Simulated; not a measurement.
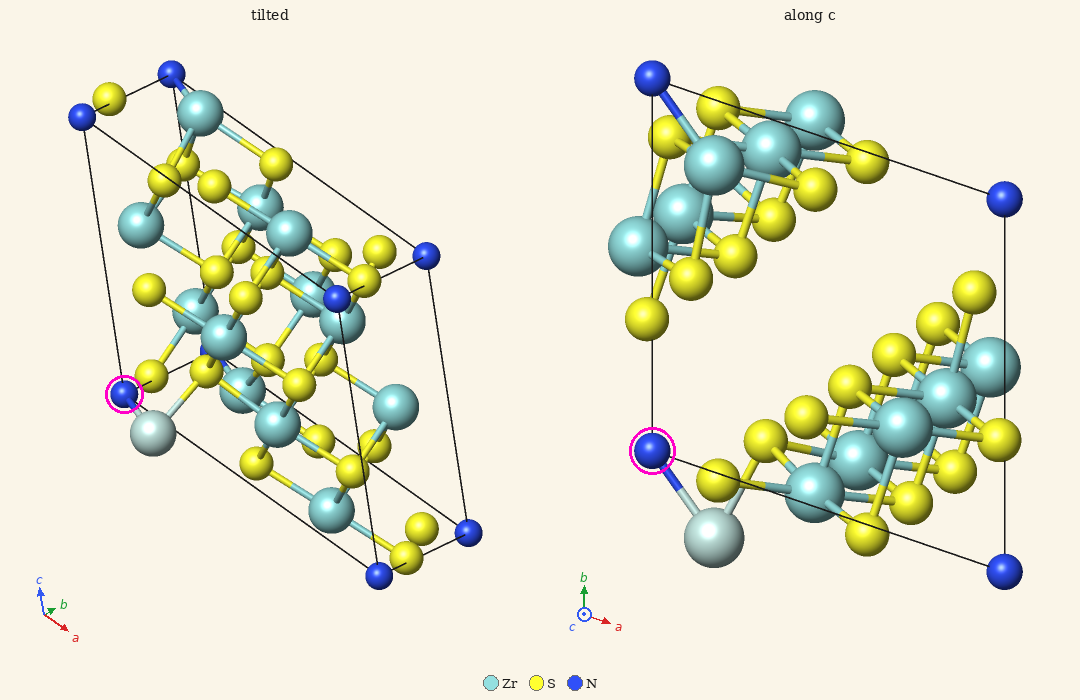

A ball-and-stick rendering, viewed slightly off an axis and along the c axis. The parallelepiped is the simulation cell. The neighbours of the ringed atom that lie outside the box are added in fainter colours.

Unit-cell dimensions: a = 9.30 Å, b = 9.30 Å, c = 9.75 Å, α = 116.71°, β = 116.71°, γ = 93.27°.

Sticks join N–Zr up to 3.20 Å, S–Zr up to 3.22 Å (cut-off distances).

The composition is Zr₈S₁₆N.

What is S bonded to?

Each S has three Zr in a trigonal pyramidal arrangement at about 2.5 to 2.7 Å.

What sits at the ringed site, and what is around it?

It is the only nitrogen atom in the cell, bonded to one Zr at about 2.4 Å.

What extended units do the bonds make?

The contacts within bonding distance build Zr8S16N layers parallel to (1-10).

The initial geometry was a structure listed in the Materials Project, repeated into a supercell with a point defect put in. Later steps of the study changed the cell or its atoms. The program was used for an electronic-structure calculation on it.

Cost: a run of the PBE path search behind this (25 atoms in its input) needed 8.9 min on 4 threads of Arm Neoverse V1, with a peak memory of 4.1 GiB. The host was shared, so the time is rough. The program was a development build.
